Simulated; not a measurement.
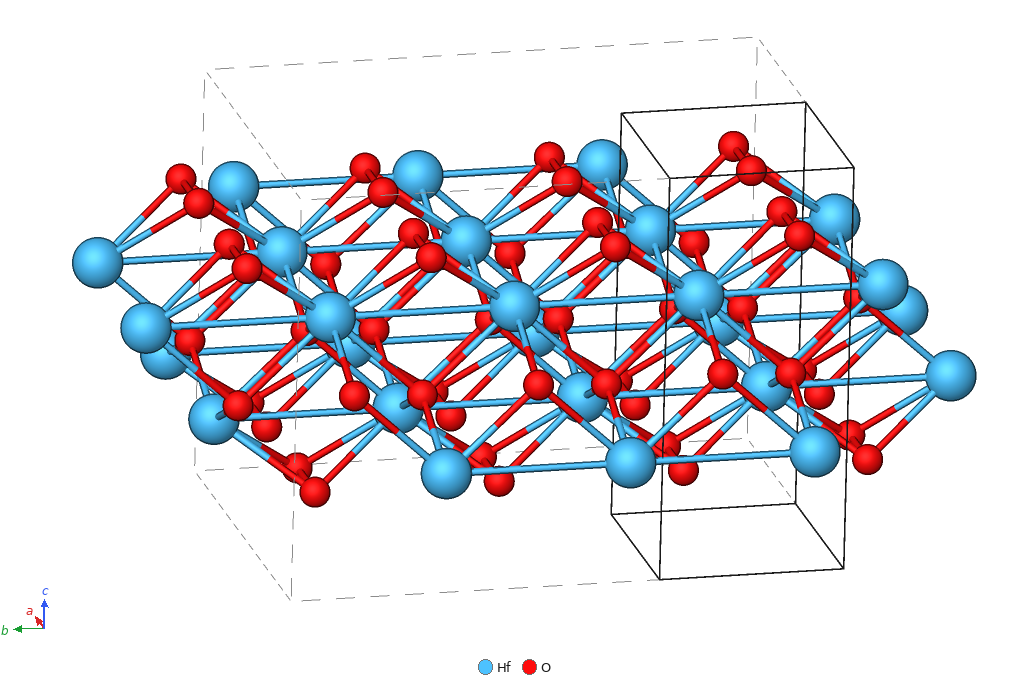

The crystal in a ball-and-stick representation, seen from a general direction. The conventional unit cell (solid box) is repeated to 2×3×1 cells. Neighbours across the faces are drawn wherever a bond reaches them. Cell: a = 4.026 Å, b = 3.210 Å, c = 7.431 Å, α = 90.00°, β = 96.60°, γ = 90.00°.

What is this?

The stoichiometry is HfO$_{3}$. The lattice is primitive monoclinic and the space group P2_1/m (No. 11). In the cell are 2 Hf, 6 O, which makes 2 formula units. Coordination numbers from the bonds drawn: Hf 10 and O 3 to 4 (mean 3.3). Some metal-metal contacts may not be counted.

Source of the structure: a structure listed in the Materials Project, with elements exchanged, so it need not be a known form of the compound. It is drawn as it came out of a relaxation with DFT PBEsol, scalar-relativistic, plane waves, PAW.

Run time: the PBEsol cell relaxation behind this (8 atoms in its input) took 65 s of wall time on 2 threads of AMD EPYC 7R43 (Zen 3), with a peak memory of 0.62 GiB. The host was shared, so the time is rough. The program was a development build.
